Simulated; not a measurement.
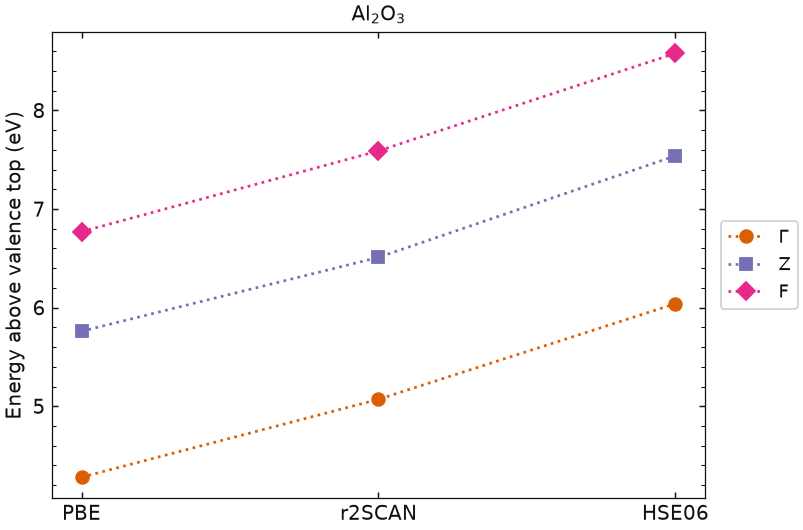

Lowest conduction level at each named k point, counted from the valence-band top at Γ, by several methods on one cell of Al2O3, space group R3m, 5 atoms in the primitive cell, relaxed with r2SCAN; a = 3.003 Å, c = 17.340 Å (hexagonal axes). All runs are without spin-orbit coupling and carry no moments. In reduced coordinates of the cell that was run, Z is (0.5, 0.5, 0.5) and F is (0.5, 0.5, 0). The cell is at 7 GPa in PBE.

| method | program | Γ (eV) | Z (eV) | F (eV) |
| --- | --- | --- | --- | --- |
| PBE | unnamed code | 4.28 | 5.76 | 6.77 |
| r2SCAN | unnamed code | 5.07 | 6.51 | 7.59 |
| HSE06 | unnamed code | 6.04 | 7.54 | 8.58 |

**Estimate the PBE0 values. It was run as: PBE0, built-in PAW set, 6×6×6 k mesh, 420 eV cutoff, fixed occupations.**

PBE0 keeps the long-range exact exchange that HSE06 screens off, so it lies above HSE06, here by 0.74 eV at Γ. PBE0 gives 6.78 eV at Γ, 8.30 eV at Z and 9.34 eV at F, which is +2.50 eV from PBE at Γ.

**Does PBE0 shift these levels rigidly from PBE?**

The shifts are +2.50 eV at Γ, +2.54 eV at Z and +2.57 eV at F, and at points that aren't plotted +2.59 eV (L), +2.67 eV (B) and +2.67 eV (Q): over the named points that both runs hold, a spread of 0.17 eV on a mean of 2.59 eV, so one shift describes them well.

**How do the methods rank at Γ?**

From low to high: PBE 4.28, r2SCAN 5.07, HSE06 6.04, PBE0 6.78 eV.

Settings. PBE: built-in PAW set, 10×10×10 k mesh, 420 eV cutoff, Fermi-Dirac smearing of 0.02 eV. r2SCAN: built-in PAW set, 10×10×10 k mesh, 500 eV cutoff, fixed occupations. HSE06: built-in PAW set, 6×6×6 k mesh, 420 eV cutoff, fixed occupations.

The usual form of Al2O3 is corundum. r2SCAN, HSE06 and PBE0: the PAW data sets were made with another functional. LDA, GGA and most meta-GGA functionals understate gaps. HSE06 and PBE0: the k mesh is thin for exact exchange. In reduced coordinates of the cell that was run, L is (0.5, 0, 0), B is (0.818, 0.5, 0.182) and Q is (0.659, 0.341, 0).

Wall time of the runs with 5 atoms in the input: PBE band structure, 1.6 s; r2SCAN single point, 3 s; HSE06 single point, 20 s; PBE0 single point, 22 s. They ran on 4 threads of Intel Xeon 6975P-C (Granite Rapids). Launch command: `dft run input.yaml --threads 4 --pin off --max-ram 6451MiB --backend cpu --events-out ev --progress --plain --runs-dir out`. Each time covers all that its run computed. The hosts were shared, and the program was a development build.
